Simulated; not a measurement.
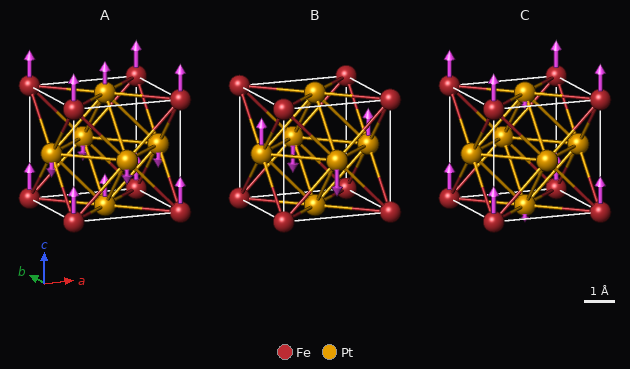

Modes of a crystal of FePt$_{3}$, space group Pm-3m (No. 221), at the zone centre (one member of each degenerate set). The pink arrows give the relative displacements of the atoms. The picture is a ball-and-stick view of the cell of the calculation, seen slightly off an axis.

Level of theory: DFT PBE, scalar-relativistic, plane waves, PAW.

The frequencies depend somewhat on the k-mesh and the smearing.

> Give the symmetry species and the selection rules of each.

A is T₁u, infrared-active by symmetry (181 cm⁻¹). B is T₂u, silent by symmetry (neither infrared- nor Raman-active) (103 cm⁻¹). C is T₁u, infrared-active by symmetry (147 cm⁻¹). The crystal has a centre of inversion, so no mode is both. In a metal the free carriers screen the infrared response.

Time and hardware: the PBE phonon run behind this needed 12 min (wall time) on 2 threads of Arm Neoverse N1, with a peak memory of 4.1 GiB. The host was shared, so the time is rough. The program was a development build.
